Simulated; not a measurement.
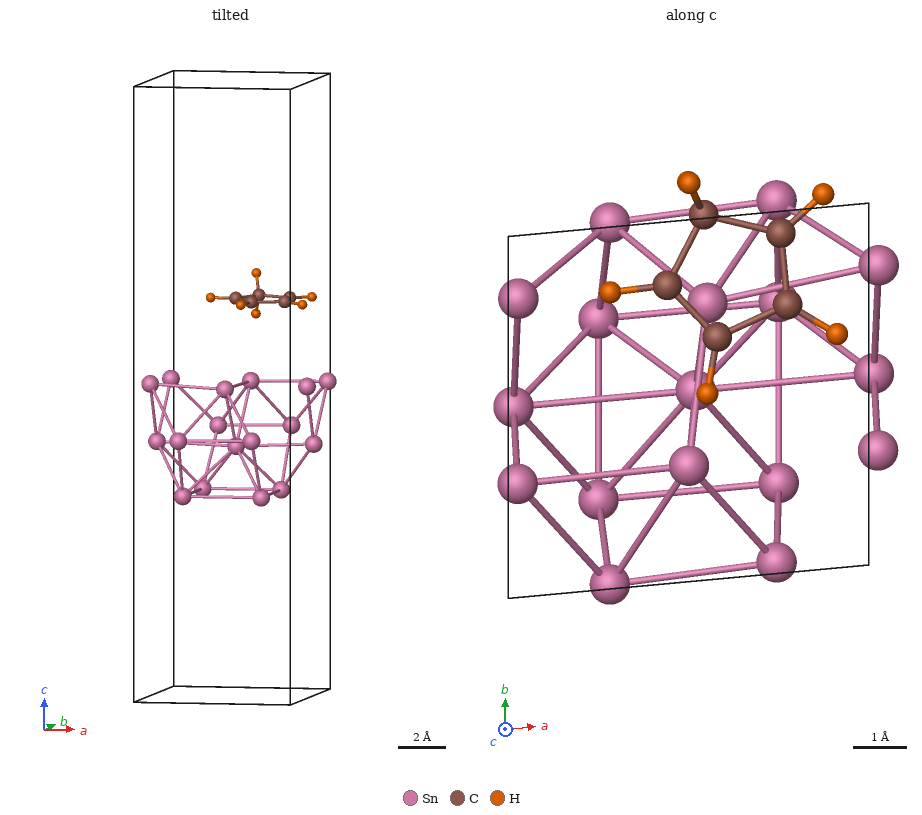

Crystal structure, ball-and-stick style, seen slightly off an axis and along the c axis. The parallelepiped is the simulation cell. Finite groups of bonded atoms are drawn whole. Cell: a = 6.836 Å, b = 6.836 Å, c = 26.641 Å, α = 90.00°, β = 90.00°, γ = 84.71°.

The structure is one of Sn$_{12}$H$_{6}$C$_{5}$. Content of the cell: 12 Sn, 6 H, 5 C (Z = 1).

Provenance: a structure as deposited in the Crystallography Open Database, from which, or from its relaxed cell, a slab was cut and an adsorbate added. The atoms were relaxed in a fixed cell with DFT PBE+D3(BJ), scalar-relativistic, plane waves, PAW, but for four held in place.

Timing: the PBE+D3(BJ) relaxation behind this (23 atoms in its input) needed 7.3 min on 4 threads of AMD EPYC 9R45 (Zen 5), with a peak memory of 3.1 GiB. The host was shared, and the program was a development build.
